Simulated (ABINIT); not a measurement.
# MgO: single-point calculation

- system: MgO (P1, 4 atoms in the cell)
- method: Kohn-Sham DFT of a periodic cell, PBEsol, unnamed-code PAW PBE default generated set, frozen core, no spin polarisation (ABINIT 10.8.3)

The structure derives from a Materials Project entry.

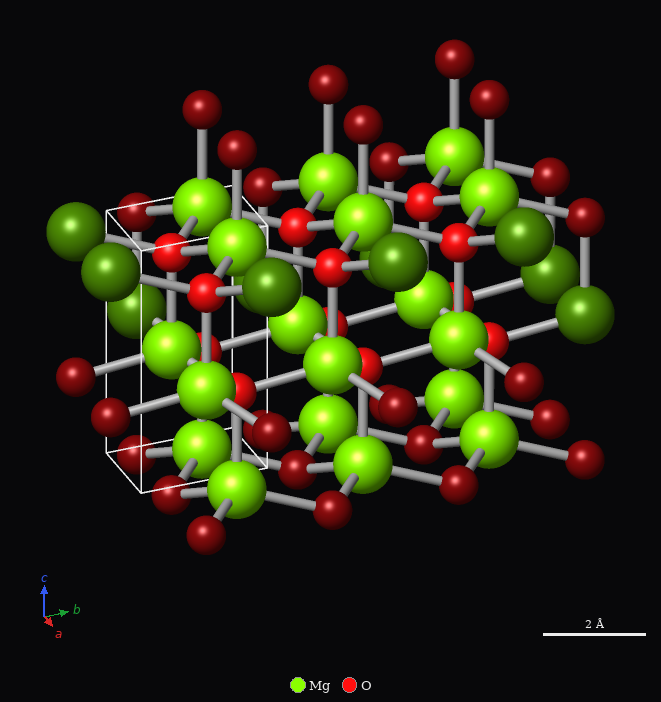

Figure 1. The structure (ball-and-stick view of the cell of the calculation, repeated 2 × 3 × 1, seen slightly off an axis; neighbours outside the cell are drawn fainter). Near neighbours in the crystal (not all of them lie inside the picture): Mg has 4 O at 1.96 to 2.01 Å; O has 4 Mg at 1.96 to 2.01 Å.

Summary

| quantity | value |
| --- | --- |
| outcome | converged |
| space group (tolerance 0.01 Å) | P1 (1) |
| electrons treated | 32 |
| free energy | −4334.7682 eV |
| Fermi energy | 4.753 eV |
| gap on the k-point mesh | 3.32 eV |
| pressure | −1.78 GPa |
| largest force (length of the vector) | 0.259 eV/Å |
| hardware | 1 thread of Arm Neoverse V1, 24 GiB of memory available, shared host |
| wall time | 2.2 min |
| peak memory | 0.25 GiB |

Notes

Points of doubt noted for this run: cutoff too low for stress; PAW spheres overlap.

Input
```
# Pseudopotentials
pp_dirpath "./"
pseudos "Mg.GGA_PBE-dft.xml, O.GGA_PBE-dft.xml"

# Structure
acell 3*1.0
rprim
     6.2236920490    -0.0359690471     0.0150875734
    -3.1429962699     5.5055394298    -0.0645606033
     0.0227277361    -0.0991784962     9.3308364349
ntypat 2
znucl 12 8
natom 4
typat 1 1 2 2
xcart
     3.1128755637     1.7613969972     4.6741085793
    -0.0207177446     3.6581557380    -0.0178590304
     3.1219730337     1.7216977772     8.4090606395
    -0.0116202746     3.6184565179     3.7170930298
chkprim 0
chksymtnons 0
tolsym 1.0e-6

# Plane-wave basis
ecut 14.0
pawecutdg 28.0
pawxcdev 0
pawovlp 30

# k points
kptopt 1
ngkpt 7 7 4
nshiftk 1
shiftk 0.0 0.0 0.0

# Exchange and correlation
ixc -116133

# Bands and occupations
nband 20
occopt 3
tsmear 0.00183747

# SCF cycle
nstep 100
tolvrs 1.0e-9

# Output
iomode 3
prtwf 0
prtden 0
prteig 0
prtebands 0
```

Run as:
```bash
abinit run.abi > log 2>&1
```

Log
```
.Version 10.8.3 of ABINIT
 Symmetries : space group P1 (#  1); Bravais aP (primitive triclinic)
================================================================================
 Values of the parameters that define the memory need of the present run
     intxc =       0    ionmov =       0      iscf =      17    lmnmax =      14
     lnmax =       6     mgfft =      32  mpssoang =       3    mqgrid =    3001
     natom =       4  nloc_mem =       2    nspden =       1   nspinor =       1
    nsppol =       1      nsym =       1    n1xccc =       1    ntypat =       2
    occopt =       3   xclevel =       2
       mpw =         808          nfft =       18432          nkpt =          99
 PAW method is used; the additional fine FFT grid is defined by:
   mgfftf=        48    nfftf =     46080
================================================================================
================================================================================

--------------------------------------------------------------------------------
------------- Echo of variables that govern the present computation ------------
--------------------------------------------------------------------------------
 -outvars: echo values of preprocessed input variables --------
            acell      1.0000000000E+00  1.0000000000E+00  1.0000000000E+00 Bohr
              amu      2.43050000E+01  1.59994000E+01
          chkprim           0
      chksymtnons           0
             ecut      1.40000000E+01 Hartree
                       outvar_i_n : Printing only first  50 k-points.
              ixc     -116133
                       outvar_i_n : Printing only first  50 k-points.
         kptrlatt        7    0    0      0    7    0      0    0    4
          kptrlen      3.73255648E+01
            natom           4
            nband          20
            ngfft          24      24      32
          ngfftdg          30      32      48
             nkpt          99
            nstep         100
             nsym           1
           ntypat           2
                       prtocc : prtvol=0, do not print more k-points.
           occopt           3
        pawecutdg      2.80000000E+01 Hartree
          pawovlp      3.0000000000E+01
         pawxcdev           0
           prtden           0
        prtebands           0
           prteig           0
            prtwf           0
            rprim      6.2236920490E+00 -3.5969047100E-02  1.5087573400E-02
                      -3.1429962699E+00  5.5055394298E+00 -6.4560603300E-02
                       2.2727736100E-02 -9.9178496200E-02  9.3308364349E+00
          spgroup           1
           tolsym      1.00000000E-06
           tolvrs      1.00000000E-09
           tsmear      1.83747000E-03 Hartree
            typat      1  1  2  2
           useylm           1
                       outvars : Printing only first  50 k-points.
           xangst      1.6472628076E+00  9.3209114964E-01  2.4734317398E+00
                      -1.0963358296E-02  1.9358126492E+00 -9.4505918901E-03
                       1.6520769814E+00  9.1108322714E-01  4.4498832525E+00
                      -6.1491844986E-03  1.9148047266E+00  1.9670009208E+00
            xcart      3.1128755637E+00  1.7613969972E+00  4.6741085793E+00
                      -2.0717744600E-02  3.6581557380E+00 -1.7859030400E-02
                       3.1219730337E+00  1.7216977772E+00  8.4090606395E+00
                      -1.1620274600E-02  3.6184565179E+00  3.7170930298E+00
             xred      6.6666666670E-01  3.3333333331E-01  5.0215974000E-01
                       3.3333333330E-01  6.6666666671E-01  2.1597399987E-03
                       6.6666666670E-01  3.3333333331E-01  9.0244026000E-01
                       3.3333333329E-01  6.6666666670E-01  4.0244026000E-01
            znucl       12.00000    8.00000

================================================================================

 chkinp: Checking input parameters for consistency.

================================================================================
== DATASET  1 ==================================================================

--- !DatasetInfo
iteration_state: {dtset: 1, }
dimensions: {natom: 4, nkpt: 99, mband: 20, nsppol: 1, nspinor: 1, nspden: 1, mpw: 808, }
cutoff_energies: {ecut:  14.0, pawecutdg:  28.0, }
electrons: {nelect:   3.20000000E+01, charge:   0.00000000E+00, occopt:   3.00000000E+00, tsmear:   1.83747000E-03, }
meta: {optdriver: 0, ionmov: 0, optcell: 0, iscf: 17, paral_kgb: 0, }
...

 Real(R)+Recip(G) space primitive vectors, cartesian coordinates (Bohr,Bohr^-1):
 R(1)=  6.2236920 -0.0359690  0.0150876  G(1)=  0.1612068  0.0920364  0.0005856
 R(2)= -3.1429963  5.5055394 -0.0645606  G(2)=  0.0010486  0.1822566  0.0019347
 R(3)=  0.0227277 -0.0991785  9.3308364  G(3)= -0.0002534  0.0011122  0.1071840
 Unit cell volume ucvol=  3.1862724E+02 bohr^3
 Angles (23,13,12)=  9.11815222E+01  8.97180450E+01  1.20052082E+02 degrees

 Coarse grid specifications (used for wave-functions):

 getcut: wavevector=  0.0000  0.0000  0.0000  ngfft=  24  24  32
         ecut(hartree)=     14.000   => boxcut(ratio)=   2.03646

 Fine grid specifications (used for densities):

 getcut: wavevector=  0.0000  0.0000  0.0000  ngfft=  30  32  48
         ecut(hartree)=     28.000   => boxcut(ratio)=   2.02431

--- Pseudopotential description ------------------------------------------------
- pspini: atom type   1  psp file is ./Mg.GGA_PBE-dft.xml
 Pseudopotential format is: paw10
 basis_size (lnmax)=  6 (lmn_size= 14), orbitals=   0   0   0   1   1   2
 Spheres core radius: rc_sph= 2.63805767
 Shapefunction is NUMERIC type: directly read from atomic data file
 Radius for shape functions =  2.63805767
 Compensation charge density is not taken into account in XC energy/potential

- pspini: atom type   2  psp file is ./O.GGA_PBE-dft.xml
 Pseudopotential format is: paw10
 basis_size (lnmax)=  5 (lmn_size= 13), orbitals=   0   0   1   1   2
 Spheres core radius: rc_sph= 1.79523982
 Shapefunction is NUMERIC type: directly read from atomic data file
 Radius for shape functions =  1.79523982
 Compensation charge density is not taken into account in XC energy/potential

   8.83952187E+02                                ecore*ucvol(ha*bohr**3)
--------------------------------------------------------------------------------

================================================================================

--- !BeginCycle
iteration_state: {dtset: 1, }
solver: {iscf: 17, nstep: 100, nline: 4, wfoptalg: 10, }
tolerances: {tolvrs: 1.00E-09, }
...

     iter   Etot(hartree)      deltaE(h)  residm     nres2
 ETOT  1  -157.58965889517    -1.576E+02 2.214E+01 9.142E+00
 ETOT  2  -159.30841649856    -1.719E+00 4.927E-02 2.779E+00
 ETOT  3  -159.30124520631     7.171E-03 1.187E-01 9.764E-01
 ETOT  4  -159.29955623395     1.689E-03 1.882E-03 2.345E-02
 ETOT  5  -159.29972965791    -1.734E-04 1.424E-03 4.408E-03
 ETOT  6  -159.29978928229    -5.962E-05 1.157E-03 2.204E-04
 ETOT  7  -159.29979021706    -9.348E-07 5.319E-04 2.890E-05
 ETOT  8  -159.29979131663    -1.100E-06 5.419E-04 6.469E-06
 ETOT  9  -159.29979134714    -3.052E-08 1.751E-04 1.561E-06
 ETOT 10  -159.29979134694     2.012E-10 1.628E-04 3.561E-07
 ETOT 11  -159.29979134854    -1.604E-09 4.641E-05 6.198E-08
 ETOT 12  -159.29979134849     5.969E-11 4.272E-05 1.190E-08
 ETOT 13  -159.29979134847     1.600E-11 1.172E-05 2.502E-09
 ETOT 14  -159.29979134844     2.871E-11 1.079E-05 5.638E-10

 At SCF step   14       nres2   =  5.64E-10 < tolvrs=  1.00E-09 =>converged.

 Cartesian components of stress tensor (hartree/bohr^3)
  sigma(1 1)=  3.45869498E-05  sigma(3 2)= -5.26422670E-05
  sigma(2 2)=  1.44654289E-04  sigma(3 1)=  1.20196554E-05
  sigma(3 3)=  2.28527470E-06  sigma(2 1)= -3.51604361E-05

--- !ResultsGS
iteration_state: {dtset: 1, }
comment   : Summary of ground state results
lattice_vectors:
- [  6.2236920,  -0.0359690,   0.0150876, ]
- [ -3.1429963,   5.5055394,  -0.0645606, ]
- [  0.0227277,  -0.0991785,   9.3308364, ]
lattice_lengths: [   6.22381,    6.33984,    9.33139, ]
lattice_angles: [ 91.182,  89.718, 120.052, ] # degrees, (23, 13, 12)
lattice_volume:   3.1862724E+02
convergence: {deltae:  2.871E-11, res2:  5.638E-10, residm:  1.079E-05, diffor: null, }
etotal    :  -1.59299791E+02
entropy   :   0.00000000E+00
fermie    :   1.74652745E-01
cartesian_stress_tensor: # hartree/bohr^3
- [  3.45869498E-05,  -3.51604361E-05,   1.20196554E-05, ]
- [ -3.51604361E-05,   1.44654289E-04,  -5.26422670E-05, ]
- [  1.20196554E-05,  -5.26422670E-05,   2.28527470E-06, ]
pressure_GPa:  -1.7802E+00
xred      :
- [  6.6667E-01,   3.3333E-01,   5.0216E-01, Mg]
- [  3.3333E-01,   6.6667E-01,   2.1597E-03, Mg]
- [  6.6667E-01,   3.3333E-01,   9.0244E-01,  O]
- [  3.3333E-01,   6.6667E-01,   4.0244E-01,  O]
cartesian_forces: # hartree/bohr
- [ -2.08414172E-03,  -1.27996941E-03,  -2.62393857E-03, ]
- [  1.51976711E-03,   3.90014479E-03,  -2.49596062E-03, ]
- [ -1.61145615E-03,  -4.07828634E-03,   2.48870966E-03, ]
- [  2.17583076E-03,   1.45811096E-03,   2.63118952E-03, ]
force_length_stats: {min:   3.58706315E-03, max:   5.04211128E-03, mean:   4.30381225E-03, }
...

 Integrated electronic density in atomic spheres:
 ------------------------------------------------
 Atom  Sphere_radius  Integrated_density
    1        2.63806          9.93342681
    2        2.63806          9.93594056
    3        1.79524          5.76445805
    4        1.79524          5.76775527

================================================================================

 ----iterations are completed or convergence reached----

 Mean square residual over all n,k,spin=   55.141E-10; max=  10.791E-06
 reduced coordinates (array xred) for    4 atoms
       0.666666666700      0.333333333309      0.502159740000
       0.333333333304      0.666666666715      0.002159739999
       0.666666666699      0.333333333315      0.902440260000
       0.333333333294      0.666666666702      0.402440259999
 rms dE/dt=  1.6923E-02; max dE/dt=  2.4500E-02; dE/dt below (all hartree)
    1       0.012958919357      0.000321178353      0.024499640271
    2      -0.009286306497     -0.016862810305      0.023737346198
    3       0.009839279648      0.017543147194     -0.023493920022
    4      -0.013534638495     -0.001025079205     -0.024360361224

 cartesian coordinates (angstrom) at end:
    1      1.64726280756935     0.93209114963887     2.47343173977375
    2     -0.01096335829619     1.93581264917037    -0.00945059189009
    3      1.65207698136696     0.91108322713850     4.44988325250595
    4     -0.00614918449858     1.91480472661708     1.96700092084211

 cartesian forces (hartree/bohr) at end:
    1     -0.00208414172257    -0.00127996941095    -0.00262393856694
    2      0.00151976711032     0.00390014479485    -0.00249596061671
    3     -0.00161145614674    -0.00407828633914     0.00248870966001
    4      0.00217583075899     0.00145811095524     0.00263118952364
 frms,max,avg= 2.5136964E-03 4.0782863E-03   9.471E-07  1.491E-06 -1.024E-05 h/b

 cartesian forces (eV/Angstrom) at end:
    1     -0.10717087636114    -0.06581867346202    -0.13492834613440
    2      0.07814956694817     0.20055350894406    -0.12834745533776
    3     -0.08286440676887    -0.20971391546107     0.12797459615266
    4      0.11188571618184     0.07497907997903     0.13530120531950
 frms,max,avg= 1.2925947E-01 2.0971392E-01   4.870E-05  7.665E-05 -5.266E-04 e/A
 length scales=  1.000000000000  1.000000000000  1.000000000000 bohr
              =  0.529177210544  0.529177210544  0.529177210544 angstroms
 Fermi (or HOMO) energy (hartree) =   0.17465   Average Vxc (hartree)=  -0.35571
 Eigenvalues (hartree) for nkpt=  99  k points:
 kpt#   1, nband= 20, wtk=  0.00510, kpt=  0.0000  0.0000  0.0000 (reduced coord)
  -2.53014   -2.52995   -1.31734   -1.31545   -1.31534   -1.31524   -1.31496   -1.31488
  -0.49992   -0.46799   -0.02596    0.06417    0.06655    0.07755    0.07987    0.09614
   0.21800    0.40350    0.47339    0.59713
      occupation numbers for kpt#   1
   2.00000    2.00000    2.00000    2.00000    2.00000    2.00000    2.00000    2.00000
   2.00000    2.00000    2.00000    2.00000    2.00000    2.00000    2.00000    2.00000
   0.00000    0.00000    0.00000    0.00000
 prteigrs : prtvol=0 or 1, do not print more k-points.

--- !EnergyTerms
iteration_state     : {dtset: 1, }
comment             : Components of total free energy in Hartree
kinetic             :  1.86597484925682E+01
hartree             :  4.87273336115061E+01
xc                  : -7.58590755494585E+00
Ewald energy        : -8.35151704214979E+01
psp_core            :  2.77425180338301E+00
local_psp           : -1.39673617036518E+02
PAW spherical_terms :  1.31357136259939E+00
internal            : -1.59299789742905E+02
'-kT*entropy'       : -2.36688856257152E-14
total_energy        : -1.59299789742905E+02
total_energy_eV     : -4.33476810759776E+03
...

--- !EnergyTermsDC
iteration_state     : {dtset: 1, }
comment             : '"Double-counting" decomposition of free energy'
band_energy         : -2.73264665235347E+01
Ewald energy        : -8.35151704214979E+01
psp_core            :  2.77425180338301E+00
xc_dc               : -4.65432599070954E+01
PAW spherical_terms : -4.68914629969553E+00
internal            : -1.59299791348441E+02
'-kT*entropy'       : -2.36688856257152E-14
total_energy_dc     : -1.59299791348441E+02
total_energy_dc_eV  : -4.33476815128660E+03
...

--- !EnergyTermsWithPAWCore
iteration_state     : {dtset: 1, }
comment             : 'Components of total free energy, including PAW core contributions'
Total energy        : -5.49460140539142E+02
Total energy DC     : -5.49460142144677E+02
Total energy (eV)   : -1.49515721109816E+04
Total energy DC (eV): -1.49515721546704E+04
...

 Cartesian components of stress tensor (hartree/bohr^3)
  sigma(1 1)=  3.45869498E-05  sigma(3 2)= -5.26422670E-05
  sigma(2 2)=  1.44654289E-04  sigma(3 1)=  1.20196554E-05
  sigma(3 3)=  2.28527470E-06  sigma(2 1)= -3.51604361E-05

-Cartesian components of stress tensor (GPa)         [Pressure= -1.7802E+00 GPa]
- sigma(1 1)=  1.01758319E+00  sigma(3 2)= -1.54878897E+00
- sigma(2 2)=  4.25587610E+00  sigma(3 1)=  3.53630471E-01
- sigma(3 3)=  6.72351030E-02  sigma(2 1)= -1.03445575E+00

== END DATASET(S) ==============================================================
================================================================================

 -outvars: echo values of variables after computation  --------
            acell      1.0000000000E+00  1.0000000000E+00  1.0000000000E+00 Bohr
           etotal     -1.5929979135E+02
            fcart     -2.0841417226E-03 -1.2799694109E-03 -2.6239385669E-03
                       1.5197671103E-03  3.9001447948E-03 -2.4959606167E-03
                      -1.6114561467E-03 -4.0782863391E-03  2.4887096600E-03
                       2.1758307590E-03  1.4581109552E-03  2.6311895236E-03
            rprim      6.2236920490E+00 -3.5969047100E-02  1.5087573400E-02
                      -3.1429962699E+00  5.5055394298E+00 -6.4560603300E-02
                       2.2727736100E-02 -9.9178496200E-02  9.3308364349E+00
           strten      3.4586949756E-05  1.4465428857E-04  2.2852747016E-06
                      -5.2642267028E-05  1.2019655418E-05 -3.5160436144E-05
           xangst      1.6472628076E+00  9.3209114964E-01  2.4734317398E+00
                      -1.0963358296E-02  1.9358126492E+00 -9.4505918901E-03
                       1.6520769814E+00  9.1108322714E-01  4.4498832525E+00
                      -6.1491844986E-03  1.9148047266E+00  1.9670009208E+00
             xred      6.6666666670E-01  3.3333333331E-01  5.0215974000E-01
                       3.3333333330E-01  6.6666666671E-01  2.1597399987E-03
                       6.6666666670E-01  3.3333333331E-01  9.0244026000E-01
                       3.3333333329E-01  6.6666666670E-01  4.0244026000E-01
 Calculation completed.
```

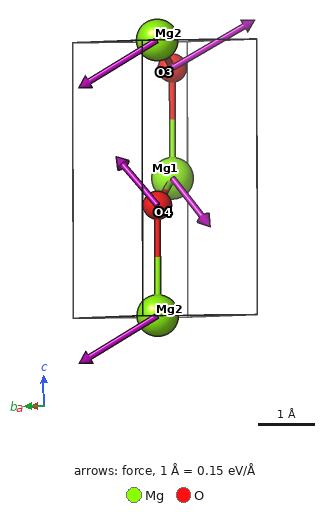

Figure 2. Forces on the atoms as pink arrows (ball-and-stick view of the cell of the calculation, seen at an oblique angle; atoms are numbered from 1 in the order of the input). The largest act on O3 (0.26 eV/Å); Mg2 (0.25 eV/Å); O4 (0.19 eV/Å); Mg1 (0.18 eV/Å). The geometry is not a stationary point of this energy.
